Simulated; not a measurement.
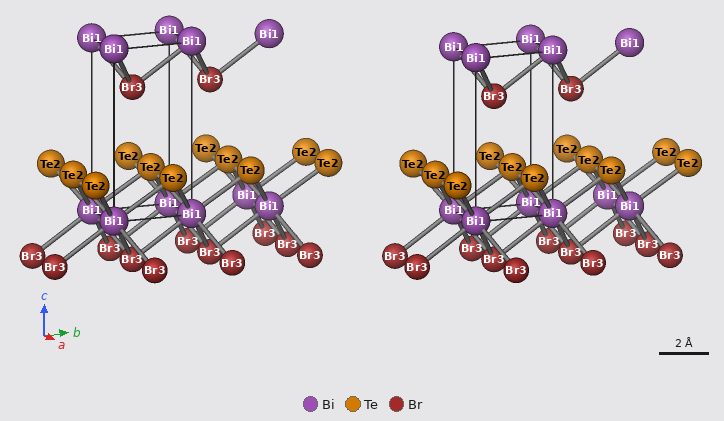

Two geometries of solid BiTeBr (set up in P3m1), drawn at one scale. One is the start of a relaxation, the other its converged end. A ball-and-stick model of the cell of the calculation, repeated 1 × 2 × 1 with one cell outlined, seen slightly off an axis.

Theory: DFT PBE, scalar-relativistic, plane waves, PAW. Set-up: plane-wave cutoff 420 eV; k-point mesh 6 × 6 × 4; occupations gaussian; smearing width 0.02 eV; no spin polarisation; cell and atoms relaxed; force threshold 0.005 eV/Å; at most 80 steps.

**Which geometry has the lower energy?**

The left one is the relaxed one. Over 5 accepted moves (6 points after the start) the energy falls by 4.4 meV per atom. Largest force component: 0.11 eV/Å at the start, 0.00084 eV/Å at the end. The pressure goes from 0.95 to 0.01 GPa. The SCF was repeated once at an unchanged geometry on a basis and grid sized afresh for the cell, which shifted the energy by 0.3 meV per atom at most. The atom that moves furthest relative to the cell is Br3 (0.10 Å along +c). Largest moves by element: Br 0.10 Å, Te 0.10 Å, Bi 0.01 Å. The drawn cell changes as follows: a = b 4.310 → 4.348 Å (+0.9 %), c 6.808 → 7.184 Å (+5.5 %); the volume changes by +7.4 %. Near-neighbour distances that change, for instance: Bi1–Te2 3.033 → 3.054 Å, Bi1–Br3 3.107 → 3.120 Å. The space group stays P3m1 (No. 156).

Cost: a run of the PBE cell relaxation behind this (3 atoms in its input) took 96 s of wall time on one thread of Intel Xeon at 2.5 GHz (Skylake/Cascade Lake), with a peak memory of 0.4 GiB. Command: `dft run input.yaml --threads 1 --pin off --max-ram 2560MiB --backend cpu --events-out ev --progress --plain --runs-dir out`. The host was shared, so the time is rough. The program was a development build.
